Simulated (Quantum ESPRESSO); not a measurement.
## InBi: band-structure run (part 3 of 3)

InBi (P4/nmm, 4 atoms in the cell); Kohn-Sham DFT of a periodic cell, r2SCAN, SG15 PBE 1.2, no spin polarisation (Quantum ESPRESSO 7.5); cutoff 952.4 eV, 5×5×5 k-mesh, fermi-dirac of 0.05 eV. The structure derives from an entry of the Crystallography Open Database.

Geometry of the input (Å; fractional positions):
```
4.9589  0.0000  0.0000
0.0000  4.9589  0.0000
0.0000  0.0000  4.8396
Bi 0.5000  0.0000  0.6082
Bi 0.0000  0.5000  0.3918
In 0.5000  0.5000  0.0000
In 0.0000  0.0000  0.0000
```

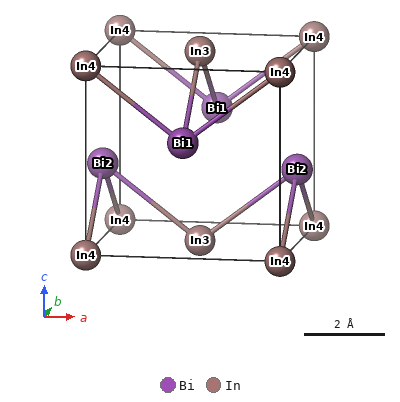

**Figure 1.** The structure (ball-and-stick view of the cell of the calculation, seen slightly off an axis; atoms are numbered from 1 in the order of the input).

## The program's output, continued
```
   -11.3959 -11.3823 -11.3778 -11.3683 -11.3577 -11.3576 -11.3423 -11.3239
   -11.3120 -11.3105  -3.4850  -3.4762  -3.4419  -3.3824  -3.3755  -3.3540
    -3.3349  -3.3304  -3.3253  -3.2699  -0.8632  -0.2413   5.1827   5.4000
     7.8186   8.4729  10.3288  10.4780  11.9272  12.2455  14.0895  14.5117
    14.8211  15.4426  16.7228  17.5057  19.2714  19.5655

          k = 0.1707-0.1707 0.0000 (  7944 PWs)   bands (ev):

   -11.4132 -11.3926 -11.3706 -11.3607 -11.3559 -11.3523 -11.3465 -11.3214
   -11.3170 -11.3031  -3.5078  -3.4851  -3.4414  -3.3894  -3.3740  -3.3653
    -3.3224  -3.3185  -3.3004  -3.2256  -1.5613   0.1996   5.5792   5.9512
     8.2162   9.4007   9.4968  10.4462  11.7052  12.5582  13.4275  14.1597
    14.5798  15.7439  16.0697  17.7450  18.9592  19.2552

          k = 0.1707-0.1707 0.1749 (  7951 PWs)   bands (ev):

   -11.4130 -11.3922 -11.3711 -11.3597 -11.3572 -11.3519 -11.3467 -11.3205
   -11.3154 -11.3032  -3.5122  -3.4846  -3.4533  -3.3843  -3.3796  -3.3723
    -3.3216  -3.3175  -3.2999  -3.2241  -1.3853   0.1599   5.2076   5.8490
     8.1766   9.5682   9.6704   9.8641  11.7291  12.8470  13.7983  14.0494
    14.2969  15.3455  16.5468  18.0468  18.2956  19.4025

          k = 0.1707-0.1707 0.3499 (  7942 PWs)   bands (ev):

   -11.4128 -11.3914 -11.3717 -11.3591 -11.3583 -11.3515 -11.3471 -11.3188
   -11.3128 -11.3033  -3.5186  -3.4843  -3.4723  -3.3883  -3.3839  -3.3745
    -3.3241  -3.3120  -3.2993  -3.2217  -0.9998  -0.0126   4.4030   6.5734
     7.7550   8.2572  10.1153  10.3875  12.1025  12.2397  13.4724  14.2219
    14.9726  15.1797  16.9983  17.0598  19.1150  20.5703

          k = 0.1707-0.1707-0.3499 (  7942 PWs)   bands (ev):

   -11.4128 -11.3914 -11.3717 -11.3591 -11.3583 -11.3515 -11.3471 -11.3188
   -11.3128 -11.3033  -3.5186  -3.4843  -3.4723  -3.3883  -3.3839  -3.3745
    -3.3241  -3.3120  -3.2993  -3.2217  -0.9998  -0.0127   4.4030   6.5734
     7.7550   8.2572  10.1153  10.3875  12.1025  12.2397  13.4724  14.2219
    14.9726  15.1797  16.9983  17.0598  19.1150  20.5703

          k = 0.1707-0.1707-0.1749 (  7951 PWs)   bands (ev):

   -11.4130 -11.3922 -11.3711 -11.3597 -11.3572 -11.3519 -11.3467 -11.3205
   -11.3154 -11.3032  -3.5122  -3.4846  -3.4533  -3.3843  -3.3796  -3.3723
    -3.3216  -3.3175  -3.2999  -3.2241  -1.3853   0.1599   5.2076   5.8490
     8.1766   9.5682   9.6704   9.8641  11.7291  12.8470  13.7983  14.0494
    14.2969  15.3455  16.5468  18.0468  18.2956  19.4025

          k = 0.3415 0.0000 0.0000 (  7937 PWs)   bands (ev):

   -11.4018 -11.3826 -11.3784 -11.3721 -11.3643 -11.3571 -11.3320 -11.3175
   -11.3134 -11.3125  -3.4675  -3.4300  -3.4136  -3.3768  -3.3763  -3.3603
    -3.3519  -3.3359  -3.3324  -3.3017  -1.1620  -0.3454   5.8819   6.0046
     8.5979   8.9283   9.2184   9.8580  12.4714  12.7247  13.0037  13.9995
    15.3694  16.1243  16.2845  16.3558  18.7258  19.1627

          k = 0.3415 0.0000 0.1749 (  7932 PWs)   bands (ev):

   -11.4021 -11.3827 -11.3788 -11.3723 -11.3639 -11.3567 -11.3318 -11.3167
   -11.3123 -11.3122  -3.4745  -3.4425  -3.4136  -3.3818  -3.3724  -3.3640
    -3.3559  -3.3338  -3.3271  -3.3013  -1.0110  -0.2831   5.2412   5.7936
     8.8599   8.9633   9.2827  10.0204  11.7994  13.1825  13.6306  14.2494
    14.3966  15.3288  15.3453  17.4872  19.7039  20.0833

          k = 0.3415 0.0000 0.3499 (  7945 PWs)   bands (ev):

   -11.4025 -11.3827 -11.3795 -11.3728 -11.3633 -11.3562 -11.3316 -11.3154
   -11.3118 -11.3104  -3.4854  -3.4614  -3.4136  -3.3903  -3.3711  -3.3625
    -3.3624  -3.3315  -3.3193  -3.3007  -0.7019  -0.2193   4.4575   5.3204
     9.1168   9.5169  10.0027  10.1787  10.5726  11.8321  13.1770  13.8967
    15.2869  16.0362  16.4065  17.6518  20.1609  20.7507

          k = 0.3415 0.0000-0.3499 (  7945 PWs)   bands (ev):

   -11.4025 -11.3827 -11.3795 -11.3728 -11.3633 -11.3562 -11.3316 -11.3154
   -11.3118 -11.3104  -3.4854  -3.4614  -3.4136  -3.3903  -3.3711  -3.3625
    -3.3624  -3.3315  -3.3193  -3.3007  -0.7019  -0.2193   4.4575   5.3204
     9.1168   9.5169  10.0027  10.1787  10.5726  11.8321  13.1770  13.8967
    15.2869  16.0362  16.4065  17.6518  20.1609  20.7507

          k = 0.3415 0.0000-0.1749 (  7932 PWs)   bands (ev):

   -11.4021 -11.3827 -11.3788 -11.3723 -11.3639 -11.3567 -11.3318 -11.3167
   -11.3123 -11.3122  -3.4745  -3.4425  -3.4136  -3.3818  -3.3724  -3.3640
    -3.3559  -3.3338  -3.3271  -3.3013  -1.0110  -0.2831   5.2412   5.7936
     8.8599   8.9633   9.2827  10.0204  11.7994  13.1825  13.6306  14.2494
    14.3966  15.3288  15.3453  17.4872  19.7039  20.0833

          k = 0.3415 0.1707 0.0000 (  7934 PWs)   bands (ev):

   -11.3956 -11.3816 -11.3778 -11.3680 -11.3580 -11.3580 -11.3418 -11.3237
   -11.3131 -11.3119  -3.4707  -3.4599  -3.4433  -3.3813  -3.3767  -3.3513
    -3.3365  -3.3328  -3.3260  -3.2737  -1.0105  -0.3102   5.1925   5.5321
     9.0024   9.1015   9.3752  10.4862  12.1389  13.0706  13.3452  13.9387
    14.4225  14.7751  15.6723  17.9859  19.4651  19.9631

          k = 0.3415 0.1707 0.1749 (  7936 PWs)   bands (ev):

   -11.3959 -11.3823 -11.3778 -11.3683 -11.3577 -11.3576 -11.3423 -11.3239
   -11.3120 -11.3105  -3.4850  -3.4762  -3.4419  -3.3824  -3.3755  -3.3540
    -3.3349  -3.3304  -3.3253  -3.2699  -0.8632  -0.2413   5.1827   5.4000
     7.8186   8.4729  10.3288  10.4780  11.9272  12.2455  14.0895  14.5117
    14.8211  15.4426  16.7228  17.5057  19.2714  19.5655

          k = 0.3415 0.1707 0.3499 (  7944 PWs)   bands (ev):

   -11.3964 -11.3835 -11.3777 -11.3690 -11.3571 -11.3571 -11.3429 -11.3242
   -11.3100 -11.3081  -3.5074  -3.5013  -3.4404  -3.3833  -3.3724  -3.3588
    -3.3332  -3.3302  -3.3201  -3.2639  -0.5686  -0.1593   4.6702   5.4819
     7.5289   8.1038   9.2046  10.0391  11.9966  12.7005  14.6521  15.3206
    15.7596  16.3075  16.6072  17.7498  20.2070  20.3600

          k = 0.3415 0.1707-0.3499 (  7944 PWs)   bands (ev):

   -11.3964 -11.3835 -11.3777 -11.3690 -11.3571 -11.3571 -11.3429 -11.3242
   -11.3100 -11.3081  -3.5074  -3.5013  -3.4404  -3.3833  -3.3724  -3.3588
    -3.3332  -3.3302  -3.3201  -3.2639  -0.5686  -0.1593   4.6702   5.4819
     7.5289   8.1038   9.2046  10.0391  11.9966  12.7005  14.6521  15.3206
    15.7596  16.3075  16.6072  17.7498  20.2070  20.3600

          k = 0.3415 0.1707-0.1749 (  7936 PWs)   bands (ev):

   -11.3959 -11.3823 -11.3778 -11.3683 -11.3577 -11.3576 -11.3423 -11.3239
   -11.3120 -11.3105  -3.4850  -3.4762  -3.4419  -3.3824  -3.3755  -3.3540
    -3.3349  -3.3304  -3.3253  -3.2699  -0.8632  -0.2413   5.1827   5.4000
     7.8186   8.4729  10.3288  10.4780  11.9272  12.2455  14.0895  14.5117
    14.8211  15.4426  16.7228  17.5057  19.2714  19.5655

          k = 0.3415 0.3415 0.0000 (  7912 PWs)   bands (ev):

   -11.3821 -11.3798 -11.3704 -11.3643 -11.3567 -11.3526 -11.3523 -11.3420
   -11.3139 -11.3122  -3.4876  -3.4864  -3.4561  -3.4315  -3.3667  -3.3463
    -3.3207  -3.3132  -3.2880  -3.2649  -0.6471  -0.3491   4.5094   4.7210
     9.3206   9.6658  10.2500  11.1803  11.5719  11.8703  12.5776  13.0360
    15.4086  15.7686  16.3833  18.3524  18.9082  20.9009

          k = 0.3415 0.3415 0.1749 (  7931 PWs)   bands (ev):

   -11.3822 -11.3805 -11.3705 -11.3648 -11.3561 -11.3549 -11.3514 -11.3431
   -11.3119 -11.3105  -3.5089  -3.5081  -3.4548  -3.4299  -3.3656  -3.3454
    -3.3213  -3.3133  -3.2822  -3.2596  -0.5186  -0.2558   4.7853   4.8876
     7.7959   8.6063   9.1099  10.0288  12.5065  13.5431  13.7691  14.8094
    16.0902  16.1615  16.7591  18.2721  19.1819  20.5043

          k = 0.3415 0.3415 0.3499 (  7932 PWs)   bands (ev):

   -11.3825 -11.3817 -11.3706 -11.3656 -11.3570 -11.3550 -11.3516 -11.3452
   -11.3088 -11.3078  -3.5416  -3.5416  -3.4528  -3.4275  -3.3634  -3.3439
    -3.3220  -3.3135  -3.2731  -3.2511  -0.2812  -0.1105   5.1526   5.5526
     6.8006   7.2913   7.7336   8.4409  13.9768  14.6858  16.0399  16.2034
    16.8017  17.3659  17.5458  18.0825  20.2783  20.5355

          k = 0.3415 0.3415-0.3499 (  7932 PWs)   bands (ev):

   -11.3825 -11.3817 -11.3706 -11.3656 -11.3570 -11.3550 -11.3516 -11.3452
   -11.3088 -11.3078  -3.5416  -3.5416  -3.4528  -3.4275  -3.3634  -3.3439
    -3.3220  -3.3135  -3.2731  -3.2511  -0.2812  -0.1105   5.1526   5.5526
     6.8006   7.2913   7.7336   8.4409  13.9768  14.6858  16.0399  16.2034
    16.8017  17.3659  17.5458  18.0825  20.2783  20.5355

          k = 0.3415 0.3415-0.1749 (  7931 PWs)   bands (ev):

   -11.3822 -11.3805 -11.3705 -11.3648 -11.3561 -11.3549 -11.3514 -11.3431
   -11.3119 -11.3105  -3.5089  -3.5081  -3.4548  -3.4299  -3.3656  -3.3454
    -3.3213  -3.3133  -3.2822  -3.2596  -0.5186  -0.2558   4.7853   4.8876
     7.7959   8.6063   9.1099  10.0288  12.5065  13.5431  13.7691  14.8094
    16.0902  16.1615  16.7591  18.2721  19.1819  20.5042

          k = 0.3415-0.3415 0.0000 (  7912 PWs)   bands (ev):

   -11.3821 -11.3798 -11.3704 -11.3643 -11.3567 -11.3526 -11.3523 -11.3420
   -11.3139 -11.3122  -3.4876  -3.4864  -3.4561  -3.4315  -3.3667  -3.3463
    -3.3207  -3.3132  -3.2880  -3.2649  -0.6471  -0.3491   4.5094   4.7210
     9.3206   9.6658  10.2500  11.1803  11.5719  11.8703  12.5776  13.0360
    15.4086  15.7686  16.3833  18.3524  18.9082  20.9009

          k = 0.3415-0.3415 0.1749 (  7931 PWs)   bands (ev):

   -11.3822 -11.3805 -11.3705 -11.3648 -11.3561 -11.3549 -11.3514 -11.3431
   -11.3119 -11.3105  -3.5089  -3.5081  -3.4548  -3.4299  -3.3656  -3.3454
    -3.3213  -3.3133  -3.2822  -3.2596  -0.5186  -0.2558   4.7853   4.8876
     7.7959   8.6063   9.1099  10.0288  12.5065  13.5431  13.7691  14.8094
    16.0902  16.1615  16.7591  18.2721  19.1819  20.5042

          k = 0.3415-0.3415 0.3499 (  7932 PWs)   bands (ev):

   -11.3825 -11.3817 -11.3706 -11.3656 -11.3570 -11.3550 -11.3516 -11.3452
   -11.3088 -11.3078  -3.5416  -3.5416  -3.4528  -3.4275  -3.3634  -3.3439
    -3.3220  -3.3135  -3.2731  -3.2511  -0.2812  -0.1105   5.1526   5.5526
     6.8006   7.2913   7.7336   8.4409  13.9768  14.6858  16.0399  16.2034
    16.8017  17.3659  17.5458  18.0825  20.2783  20.5355

          k = 0.3415-0.3415-0.3499 (  7932 PWs)   bands (ev):

   -11.3825 -11.3817 -11.3706 -11.3656 -11.3570 -11.3550 -11.3516 -11.3452
   -11.3088 -11.3078  -3.5416  -3.5416  -3.4528  -3.4275  -3.3634  -3.3439
    -3.3220  -3.3135  -3.2731  -3.2511  -0.2812  -0.1105   5.1526   5.5526
     6.8006   7.2913   7.7336   8.4409  13.9768  14.6858  16.0399  16.2034
    16.8017  17.3659  17.5458  18.0825  20.2783  20.5355

          k = 0.3415-0.3415-0.1749 (  7931 PWs)   bands (ev):

   -11.3822 -11.3805 -11.3705 -11.3648 -11.3561 -11.3549 -11.3514 -11.3431
   -11.3119 -11.3105  -3.5089  -3.5081  -3.4548  -3.4299  -3.3656  -3.3454
    -3.3213  -3.3133  -3.2822  -3.2596  -0.5186  -0.2558   4.7853   4.8876
     7.7959   8.6063   9.1099  10.0288  12.5065  13.5431  13.7691  14.8094
    16.0902  16.1615  16.7591  18.2721  19.1819  20.5042

          k = 0.3415-0.1707 0.0000 (  7934 PWs)   bands (ev):

   -11.3956 -11.3816 -11.3778 -11.3680 -11.3580 -11.3580 -11.3418 -11.3237
   -11.3131 -11.3119  -3.4707  -3.4599  -3.4433  -3.3813  -3.3767  -3.3513
    -3.3365  -3.3328  -3.3260  -3.2737  -1.0105  -0.3102   5.1925   5.5321
     9.0024   9.1015   9.3752  10.4862  12.1389  13.0706  13.3452  13.9387
    14.4225  14.7751  15.6723  17.9859  19.4651  19.9630

          k = 0.3415-0.1707 0.1749 (  7936 PWs)   bands (ev):

   -11.3959 -11.3823 -11.3778 -11.3683 -11.3577 -11.3576 -11.3423 -11.3239
   -11.3120 -11.3105  -3.4850  -3.4762  -3.4419  -3.3824  -3.3755  -3.3540
    -3.3349  -3.3304  -3.3253  -3.2699  -0.8632  -0.2413   5.1827   5.4000
     7.8186   8.4729  10.3288  10.4780  11.9272  12.2455  14.0895  14.5117
    14.8211  15.4426  16.7228  17.5057  19.2714  19.5655

          k = 0.3415-0.1707 0.3499 (  7944 PWs)   bands (ev):

   -11.3964 -11.3835 -11.3777 -11.3690 -11.3571 -11.3571 -11.3429 -11.3242
   -11.3100 -11.3081  -3.5074  -3.5013  -3.4404  -3.3833  -3.3724  -3.3588
    -3.3332  -3.3302  -3.3201  -3.2639  -0.5686  -0.1593   4.6702   5.4819
     7.5289   8.1038   9.2046  10.0391  11.9966  12.7005  14.6521  15.3206
    15.7596  16.3075  16.6072  17.7498  20.2070  20.3600

          k = 0.3415-0.1707-0.3499 (  7944 PWs)   bands (ev):

   -11.3964 -11.3835 -11.3777 -11.3690 -11.3571 -11.3571 -11.3429 -11.3242
   -11.3100 -11.3081  -3.5074  -3.5013  -3.4404  -3.3833  -3.3724  -3.3588
    -3.3332  -3.3302  -3.3201  -3.2639  -0.5686  -0.1593   4.6702   5.4819
     7.5289   8.1038   9.2046  10.0391  11.9966  12.7005  14.6521  15.3206
    15.7596  16.3075  16.6072  17.7498  20.2070  20.3600

          k = 0.3415-0.1707-0.1749 (  7936 PWs)   bands (ev):

   -11.3959 -11.3823 -11.3778 -11.3683 -11.3577 -11.3576 -11.3423 -11.3239
   -11.3120 -11.3105  -3.4850  -3.4762  -3.4419  -3.3824  -3.3755  -3.3540
    -3.3349  -3.3304  -3.3253  -3.2699  -0.8632  -0.2413   5.1827   5.4000
     7.8186   8.4729  10.3288  10.4780  11.9272  12.2455  14.0895  14.5117
    14.8211  15.4426  16.7228  17.5057  19.2714  19.5655

     the Fermi energy is    10.6355 ev

!    total energy              =    -478.04431282 Ry
     estimated scf accuracy    <          8.0E-09 Ry
     smearing contrib. (-TS)   =      -0.00056535 Ry
     internal energy E=F+TS    =    -478.04374747 Ry

     The total energy is F=E-TS. E is the sum of the following terms:
     one-electron contribution =    -138.40517388 Ry
     hartree contribution      =     100.76463830 Ry
     xc contribution           =     -56.48363570 Ry
     ewald contribution        =    -383.91957619 Ry

     convergence has been achieved in  10 iterations

     Forces acting on atoms (cartesian axes, Ry/au):

     atom    1 type  1   force =     0.00001914   -0.00001631    0.00843406
     atom    2 type  1   force =    -0.00001726    0.00001486   -0.00842627
     atom    3 type  2   force =     0.00002184    0.00002095   -0.00000438
     atom    4 type  2   force =    -0.00002372   -0.00001951   -0.00000342

     Total force =     0.011922     Total SCF correction =     0.000129

     Computing stress (Cartesian axis) and pressure

          total   stress  (Ry/bohr**3)                   (kbar)     P=       -6.63
  -0.00006289   0.00000001   0.00000000           -9.25        0.00        0.00
   0.00000001  -0.00006288  -0.00000000            0.00       -9.25       -0.00
   0.00000000  -0.00000000  -0.00000938            0.00       -0.00       -1.38

=------------------------------------------------------------------------------=
   JOB DONE.
=------------------------------------------------------------------------------=
```

## Summary

```csv
quantity,value
outcome,converged
space group (tolerance 0.01 Å),P4/nmm (129)
electrons treated,56
free energy,−6504.1242 eV
Fermi energy of the self-consistent step,10.635 eV
gap on the k-point mesh,none (metallic)
pressure,−0.66 GPa
largest force (length of the vector),0.217 eV/Å
hardware,"2 threads of Arm Neoverse V1, 24 GiB of memory available, shared host"
wall time,16 min (CPU time 31 min)
peak memory,0.58 GiB
```

## Remarks

Further notes kept with the run: potentials made for another functional. Points of doubt noted for this run: potentials made for another functional. Spin–orbit coupling is left out, which matters for Bi.
